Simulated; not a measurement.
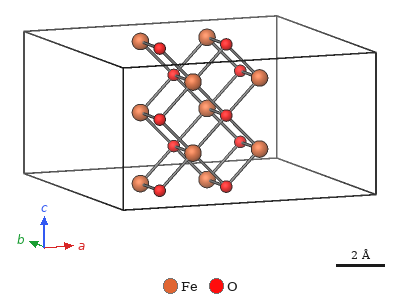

Starting structure of a wire of composition FeO. Style: ball-and-stick. Shown: the 2 repeat of the cell, with the vacuum cut short, slightly off an axis.

Case: wire along [1 1 0], 8 atoms a period.

Computed with an electronic-structure code, DFT PBE, scalar-relativistic, plane waves, PAW.

Input
```yaml
crystal:
  lattice:
    - [13.6, 0.0, 0.0]
    - [0.0, 11.5, 0.0]
    - [0.0, 0.0, 3.0467992886]
  atoms:
    - { symbol: Fe, position: [0.5560073399, 0.593670106, 0.0], spin: 3.79 }
    - { symbol: O, position: [0.6680220196, 0.593670106, 0.5], spin: 0.35 }
    - { symbol: Fe, position: [0.4439926601, 0.406329894, 0.5], spin: 3.79 }
    - { symbol: O, position: [0.3319779804, 0.406329894, 0.0], spin: 0.35 }
    - { symbol: Fe, position: [0.6680220196, 0.406329894, 0.5], spin: 3.79 }
    - { symbol: O, position: [0.5560073399, 0.406329894, 0.0], spin: 0.35 }
    - { symbol: Fe, position: [0.3319779804, 0.593670106, 0.0], spin: 3.79 }
    - { symbol: O, position: [0.4439926601, 0.593670106, 0.5], spin: 0.35 }
basis:
  ecutwfc: 420
kpoints:
  mp_grid: { grid: [1, 1, 11] }
hamiltonian:
  xc: pbe
scf:
  occupations: { method: gaussian, width: 0.05 }
output:
  forces: true
  stress: true
  eigenvalues: true
  populations: true
  write_density: true
  write_potential: true
  elf: true
  volumetric_format: npy
magnetization:
  spin_polarized: true
relax:
  adjacent_minimum: "off"
  f_tol: 0.02
  max_steps: 45
  cell: { fix: [a, b, alpha, beta, gamma], stress_tol: 0.03 }
```

Command:
```bash
dft run input.yaml --threads 4 --pin off --max-ram 9216MiB --backend cpu --events-out ev --progress --plain --runs-dir out
```

Where does the relaxation end?

Answer. The largest moves relative to the structure's centre, 1.32 Å, are those of Fe5 and Fe7. By element the largest moves are Fe 1.32 Å, O 1.02 Å. Along the periodic axis the drawn cell goes c 6.094 → 5.431 Å (−10.9 %). Among the contacts that change: Fe1–O6 2.154 → 3.827 Å, Fe1–Fe7 3.047 → 2.303 Å, Fe1–O2 2.154 → 1.849 Å, Fe1–O8 2.154 → 1.919 Å. New near contacts form: Fe1–Fe7 (3.05 → 2.30 Å), Fe3–Fe5 (3.05 → 2.30 Å). Near contacts open: Fe1–O6 (2.15 → 3.83 Å), Fe3–O8 (2.15 → 3.83 Å). Bond angles that change, for instance: Fe3–O6–Fe5 180.0° → 121.8°, O4–Fe7–O8 90.0° → 140.6°, Fe3–O6–Fe5 90.0° → 68.6°. After 16 accepted moves (18 points after the start) the energy has fallen by 4.430 eV per cell of the calculation. The largest force component goes from 2.4 to 0.0071 eV/Å. At 2 points the geometry stayed and the basis and grid were re-selected for the new cell (energy shift of 18.9 meV per cell of the calculation at most each time). Cost: 5.2 min on 4 threads of Intel(R) Xeon(R) Platinum 8488C (Sapphire Rapids), on a shared host, peak memory 1.3 GiB.

History of the run:

```tsv
step	E − E(0), meV/atom	largest force component, eV/Å	note
0	0.00	2.4250	
1	-201.17	1.4775	
2	-272.97	1.8431	
3	-328.61	0.6182	
4	-388.40	0.9626	
5	-475.02	0.7842	
6	-511.67	0.7872	
7	-540.47	0.3040	
8	-543.45	0.5005	
9	-548.84	0.8096	
10	-553.92	0.4205	
11	-555.61	0.0591	
12	-555.85	0.0666	
13	-556.04	0.0286	
14	-556.00	0.0287	
15	-556.05	0.0028	
16	-553.70	0.0022	same geometry, new basis
17	-553.80	0.0070	
18	-553.73	0.0071	same geometry, new basis
```

The end point in the same view:

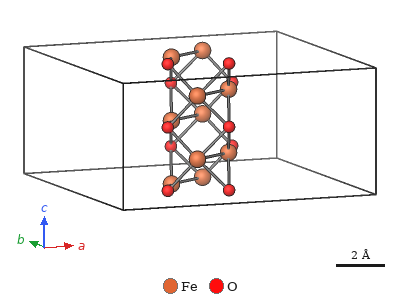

Limits of the set-up: the k-point mesh may be coarse for a cell with partly filled bands.
